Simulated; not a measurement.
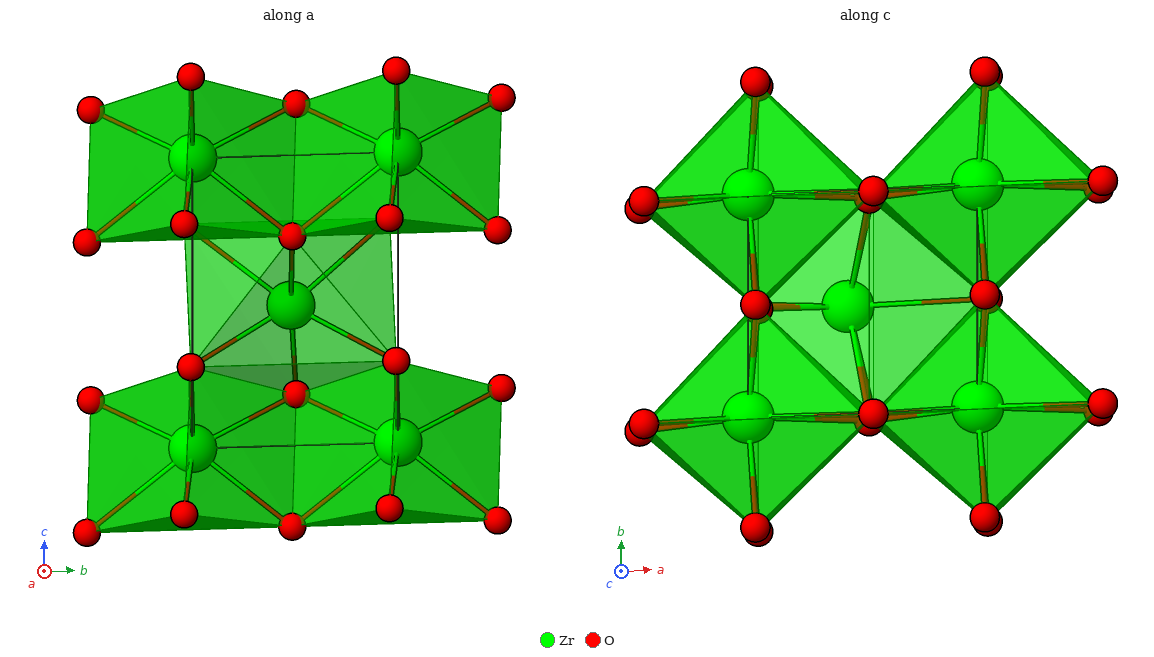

The image is a polyhedral drawing of a crystal, viewed along the a axis and along the c axis. One unit cell is framed, with atoms on its boundary repeated. A few atoms beyond the faces are included.

ZrO2, a = 3.76 Å, b = 3.65 Å, c = 5.15 Å, α = 88.32°, β = 90.65°, γ = 87.47°.

Method used: DFT r2SCAN, scalar-relativistic, plane waves, PAW. It ran with plane waves to 500 eV, a 6×6×6 grid in reciprocal space, Gaussian smearing of 0.05 eV, no spin polarisation.

Q: Does it come out as a metal, or with a gap?

A: An insulator at this level, with a gap of 3.44 eV on the k-mesh (the true edges may lie between mesh points, so the gap can be somewhat smaller).

Q: What is the computed pressure?

A: The computed pressure is -4.3 GPa (stretched: it would shrink). The stress isn't hydrostatic: its largest component is 11.6 GPa.

The structure was taken from a structure as deposited in the Crystallography Open Database. The cell was then strained or its atoms displaced on purpose. A calculation with the program used it as input.

At this level of theory the run's own cell isn't at rest (stretched, at -4 GPa and forces up to 2.6 eV/Å), so its distances can differ from those at equilibrium, the more so the softer the solid.

Run time: the r2SCAN single point behind this (6 atoms in its input) took 7.2 s of wall time on 2 threads of AMD EPYC 9R45 (Zen 5), with a peak memory of 0.63 GiB. Launch command: `dft run input.yaml --threads 2 --pin off --max-ram 5120MiB --backend cpu --events-out ev --progress --plain --runs-dir out`. The host was shared, and the program was a development build.
